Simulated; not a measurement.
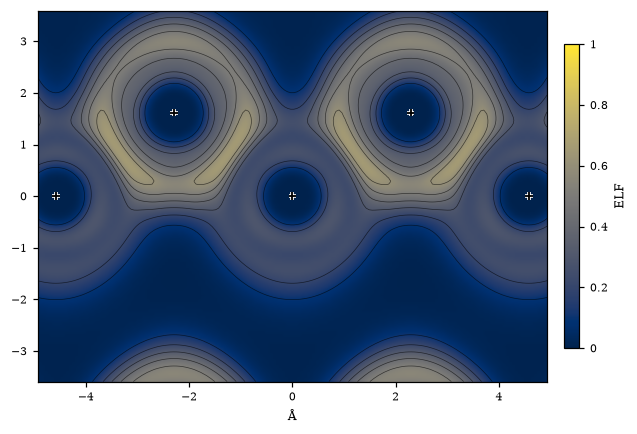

The ELF on a plane through atoms (crosses mark nuclei in the plane).

Computed with DFT PBE, scalar-relativistic, plane waves, PAW.

Candidates:
A. CdTe, a = 4.54 Å, b = 4.58 Å, c = 6.48 Å, α = 90.00°, β = 90.00°, γ = 90.00°. Space group Imm2; a generated structure, not necessarily the stable one.
B. MgScAlO$_{4}$, a = 3.27 Å, b = 3.27 Å, c = 25.07 Å, α = 90.00°, β = 90.00°, γ = 120.00°. Space group R3m; a structure from a database of computed crystals, not necessarily the ambient phase.
C. InSb, a = 4.58 Å, b = 4.63 Å, c = 6.48 Å, α = 90.00°, β = 90.00°, γ = 90.00°. Space group Imm2; a generated structure, not necessarily the stable one.

Which system is this?

Answer. Candidate C: InSb on the (010) plane of the conventional cell, which holds In and Sb. In–Sb (2.81 Å): the ELF peaks at about 0.65 between the atoms.

Timing: 3 timed runs behind this (inputs of 4 to 7 atoms) needed 2.9 to 21 s of wall time each, on 4 threads of Intel Xeon 6975P-C (Granite Rapids) or Intel Xeon Platinum 8488C (Sapphire Rapids). The hosts were shared, and the program was a development build.
